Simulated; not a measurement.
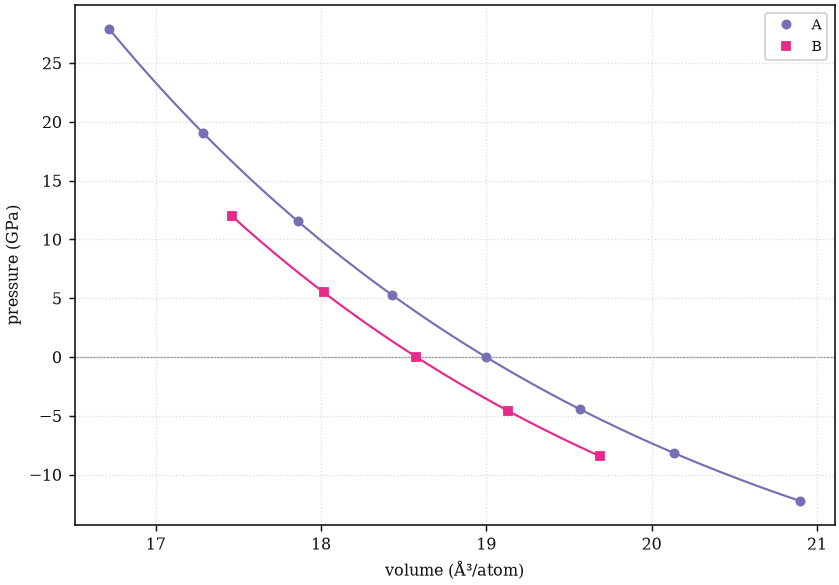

The picture above shows the pressure against volume, with one curve for each functional, for SrIr₂ (space group Fd-3m). The labels are replaced by letters. In alphabetical order the cases are: PBEsol; r2SCAN.

How it was computed, with an electronic-structure code: third-order Birch-Murnaghan fit to density functional energies at scaled volumes of the given relaxed cell, shape and atoms relaxed at each volume (as far as symmetry leaves them free); energies count from the fitted minimum; plane waves with PAW datasets, Γ-centred k mesh. All runs: no spin polarisation.

k mesh 8×8×8; occupations Gaussian; smearing width 0.1 eV.

Which letter stands for which functional?

A: r2SCAN; B: PBEsol.

Run times: 13 of the runs behind this took 5.6 to 61 s of wall time each (median 13 s), on 1 to 2 threads of various AMD EPYC, Arm Neoverse and Intel Xeon processors. Shared hosts; development build.
